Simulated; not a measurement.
BP: single-point calculation

- system: BP (I-4m2, 2 atoms in the cell)
- method: DFT PBE, scalar-relativistic, plane waves, PAW, no spin polarisation

The structure derives from an entry of the Crystallography Open Database. It belongs to a series of runs on one base structure; here: strain -0.040 along x and y, +0.080 along z, atoms carried along.

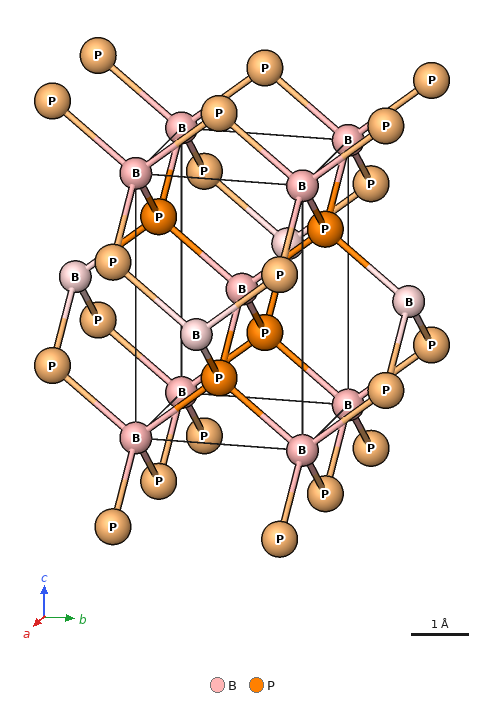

The structure (ball-and-stick view of the cell 2 times as large as that of the calculation, set on its symmetry axes, seen slightly off an axis; neighbours outside the cell are drawn fainter). An atom can appear more than once, as a periodic image. Near neighbours in the periodic cell (some may lie outside the picture): B has 4 P at 1.97 Å; P has 4 B at 1.97 Å.

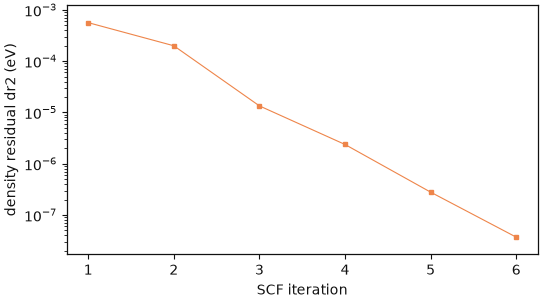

Convergence of the self-consistent field: density residual dr2 against the SCF iteration. The residual falls at every step.

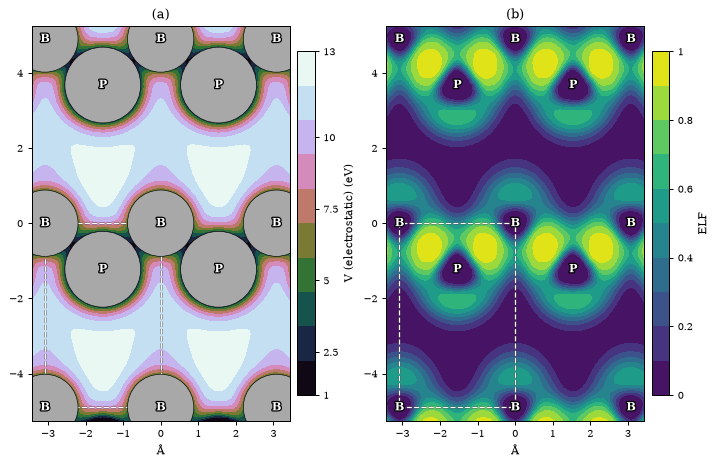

(a) electrostatic potential energy of an electron; (b) electron localisation function on the (010) plane of the conventional cell. Grey discs, where drawn, cover atomic cores. The section cuts through B and P sites. B–P (1.97 Å): the ELF peaks at about 0.95 between the atoms (a covalent bond). Outside the cores the potential energy rises away from the atoms and is highest about 1.9 Å from the nearest atoms; outside the discs it spans about 11 eV, and its zero is arbitrary. In a PAW calculation such maps are meaningful between the atoms, not at the nuclei.

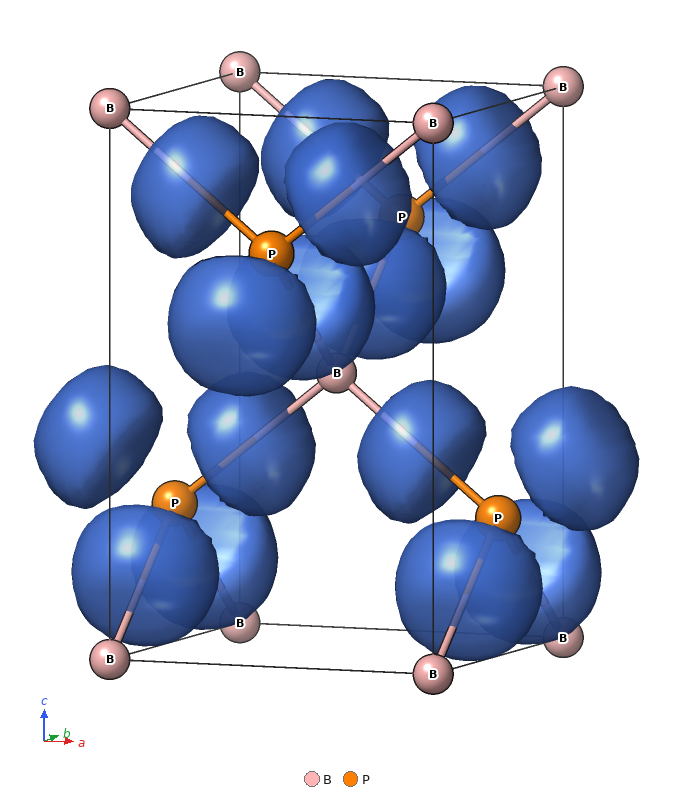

Isosurface of the electron localisation function at 0.75 (blue), seen slightly off an axis. Only the valence region is drawn (cores and ρ < 0.01 e/Å³ removed). Sticks mark near contacts. The outline is the cell set on symmetry axes.

The input and output of the run follow.

Input
```yaml
crystal:
  lattice:
    - [0.0, 2.17824, 2.45052]
    - [2.17824, 0.0, 2.45052]
    - [2.17824, 2.17824, 0.0]
  atoms:
    - { symbol: B, position: [0.0, 0.0, 0.0] }
    - { symbol: P, position: [0.75, 0.75, 0.75] }
basis:
  ecutwfc: 420
kpoints:
  mp_grid: { grid: [10, 10, 10] }
hamiltonian:
  xc: pbe
scf:
  occupations: { method: gaussian, width: 0.05 }
output:
  forces: true
  stress: true
  eigenvalues: true
  write_density: true
  write_potential: true
  elf: true
  volumetric_format: npy
```

Command:
```bash
dft run input.yaml --threads 1 --pin off --max-ram 2560MiB --backend cpu --events-out ev --progress --plain --runs-dir out
```

What the program printed
```
Engine: dft, x86_64-unknown-linux-gnu
Pseudopotentials: kind: paw
Pseudopotential: B, paw, valence charge 3, recommended cutoff 420 eV (normal), B.paw
Pseudopotential: P, paw, valence charge 5, recommended cutoff 420 eV (normal), P.paw
Functional definition: PBE
  parameter kappa = 0.804
  parameter beta = 0.06672455060314922
  exchange = pbe_x(kappa = kappa, mu = beta*pi^2/3)
  correlation = pbe_c(beta = beta)
Crystal: 2 atoms, lattice volume = 23.254 Å³
Basis set: ecut = 420 eV, 461 PW (Γ), exchange–correlation on 48×48×48 points (8 copies of the dense FFT grid, shifted against one another)
Bands: 8, of which v1, the nominal top of the filled ones, is band 4 counted from 1 (3 counted from 0)
Symmetry: 8 space group operations
Space group: I-4m2 (ITA 119), of the structure as read, at distance tolerance 2.9e-5 Å
k-points: 102 of 1000 (time reversal used)
Non-local potential: B, projectors of the file, l = 0: 2, l = 1: 2, l = 2: 1
Non-local potential: P, projectors of the file, l = 0: 2, l = 1: 2, l = 2: 2
PAW form: soft (Blöchl's): semilocal exchange-correlation on the pseudo side does not see the compensation charge
PAW one-centre angular grid: B, 110 points (default); XC on 64 Gauss nodes
PAW one-centre angular grid: P, 110 points (default); XC on 64 Gauss nodes
Initial density: superposition of atomic densities (neutral atoms: chi_scale 0, normalization atom), corrected by the library's trained network
Initial wavefunctions: pseudopotential atomic-orbital guess
Functional: x = pbe(κ = 0.804, μ = 0.2195149727645171), c = pbe(β = 0.06672455060314922)
SCF iter   1: F=—  HF=-912.246359 eV  |F-HF|=—  |Δ(HF+E_count)|=         —  Δρ=1.63e-3  dr2=5.62e-4  ethr=1.77e-3  ⟨swp⟩=6.1  Hψ=7565  notcnv=0
preconditioner: auto → none  [insulator: Δε(μ)=0.344 eV  Ē_g=12.753 eV  σ=0.050 eV  W_gap=1.00  n_scr=0 (ndim 8)  ℏωp=21.8 eV  f_vac=0.000  D(μ)=0.00/eV (n_scr^D=0)  ε∞_Penn≈3.9]
SCF iter   2: F=—  HF=-912.246318 eV  |F-HF|=—  |Δ(HF+E_count)|=   4.05e-5  Δρ=8.96e-4  dr2=1.99e-4  ethr=7.02e-6  ⟨swp⟩=2.3  Hψ=2006  notcnv=0
SCF iter   3: F=—  HF=-912.246293 eV  |F-HF|=—  |Δ(HF+E_count)|=   2.46e-5  Δρ=2.86e-4  dr2=1.34e-5  ethr=2.48e-6  ⟨swp⟩=2.6  Hψ=1205  notcnv=0
SCF iter   4: F=—  HF=-912.246299 eV  |F-HF|=—  |Δ(HF+E_count)|=   5.97e-6  Δρ=1.09e-4  dr2=2.37e-6  ethr=1.68e-7  ⟨swp⟩=2.0  Hψ=1223  notcnv=0
SCF iter   5: F=—  HF=-912.246300 eV  |F-HF|=—  |Δ(HF+E_count)|=   4.70e-7  Δρ=3.05e-5  dr2=2.79e-7  ethr=2.96e-8  ⟨swp⟩=2.0  Hψ=1168  notcnv=0
SCF iter   6: F=-912.246300 eV  HF=-912.246300 eV  |F-HF|=2.68e-8  |Δ(HF+E_count)|=   6.25e-8  Δρ=1.10e-5  dr2=3.70e-8  ethr=1.25e-9  ⟨swp⟩=8.9  Hψ=5453  notcnv=0
SCF 1 converged in 6 iterations: F = -912.246300 eV  dr2 = 3.70e-8
  greatest PAW one-centre occupation: 0.774 electrons in one spin orbital (limit 2), on the P atom at site 1 (counted from 0), in its partial waves of l = 0
SCF converged after 6 iterations
Free energy (F): -912.246300 eV
Harris-Foulkes:  -912.246300 eV  (|F-HF|=2.68e-8)
Internal energy: -912.246300 eV  (E = F + TS)
E sigma→0 (E₀):  -912.246300 eV
Fermi energy:    9.969650 eV
--- Per-component energies (eV) ---
  E_band       = 22.912049
  E_kinetic    = 121.788619
  E_local      = -66.411794  (includes V_loc(G=0)·N_el)
  E_nonlocal   = 45.023599
  E_hartree    = 16.608989
  E_xc         = -94.835094
  E_vxc        = -100.504444  (∫ρ·V_xc dr)
  E_paw        = -647.957025  (= ΣΔE_a)
  E_vpaw       = -10.201671  (= ΣTr[D̂ρ^β])
  E_aug_tail   = 0.000000  (compensation charges beyond the density's cutoff)
  E_ewald      = -286.463592
  E_smearing   = -0.000000  (= −TS)
  E_closure    = 0.000000  (closes the sum)
  Σ components = -912.246300   (vs F -912.246300, Δ=0.00e0)
--- Forces (eV/Å), atoms counted from 1 ---
  atom   1  B     -0.00000000     0.00000000    -0.00000000
  atom   2  P      0.00000000    -0.00000000     0.00000000
  max |Σ_I F_I| component: 2.08e-16 eV/Å
--- Stress (GPa, compression-positive) ---
       13.950691       0.000000       0.000000
        0.000000      13.950691       0.000000
        0.000000       0.000000     -22.569762
  P = ⅓ Tr σ = 1.7772 GPa (17.772 kbar)
--- Band table (eV; the first three rows and the last of 102) ---
  k-point 0: bands = ["-6.1547", "8.4739", "9.8021", "9.8021", "12.6323", "12.6323", "13.2425", "16.4099"]
  k-point 1: bands = ["-5.9726", "7.7744", "8.8732", "9.5483", "12.7892", "13.0595", "13.8179", "16.9081"]
  k-point 2: bands = ["-5.4329", "5.6880", "7.9653", "9.0922", "12.7167", "13.9091", "14.4940", "18.0344"]
  k-point 101: bands = ["-2.0298", "0.0846", "6.0936", "6.0936", "11.5589", "12.1579", "21.4196", "21.4196"]
```

Summary

```tsv
quantity	value
outcome	converged
space group (tolerance 0.01 Å)	I-4m2 (119)
electrons treated	8
free energy	−912.2463 eV
Fermi energy	9.970 eV
gap on the k-point mesh	0.34 eV
pressure	1.78 GPa
largest force (length of the vector)	under 0.001 eV/Å
hardware	1 thread of Intel Xeon @ 2.50GHz (Skylake/Cascade Lake), 189 GiB of memory available, shared host
wall time	6.2 s
peak memory	0.33 GiB
```
